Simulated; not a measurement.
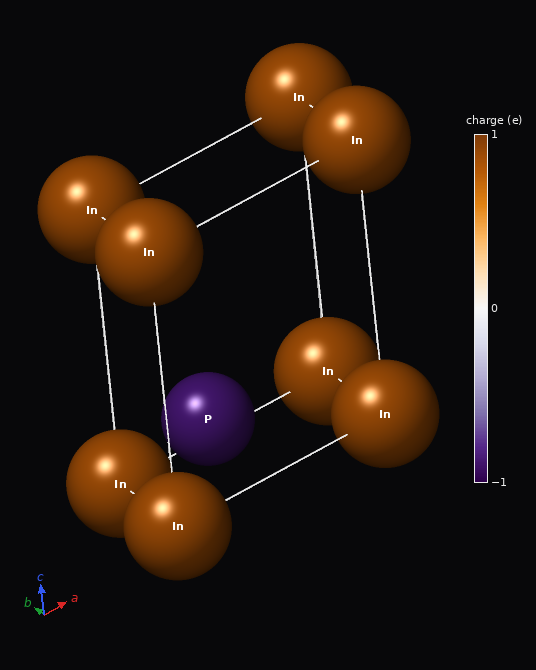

Figure: spheres-only view slightly off an axis. The parallelepiped is the simulation cell. The atoms of this InP cell are coloured by their Bader charge.

The calculation: DFT PBE, scalar-relativistic, plane waves, PAW, with a 420 eV plane-wave basis, 10×10×10 k-points, Gaussian smearing of 0.02 eV, no spin polarisation.

Question: Which atoms are positive and which negative?

Answer: Most positive: In; most negative: P. Charges: about In +0.9 e; P -0.9 e.

The cell started as a structure as deposited in the Crystallography Open Database. Earlier steps of the study, as a rule a relaxation of our own, may have changed the cell and positions, so they can lie some per cent off the listed ones. It went into a calculation with the program.

A run of the PBE single point behind this (2 atoms in its input) took 31 s of wall time on one thread of Arm Neoverse V1, with a peak memory of 0.34 GiB. The host was shared, and the program was a development build.
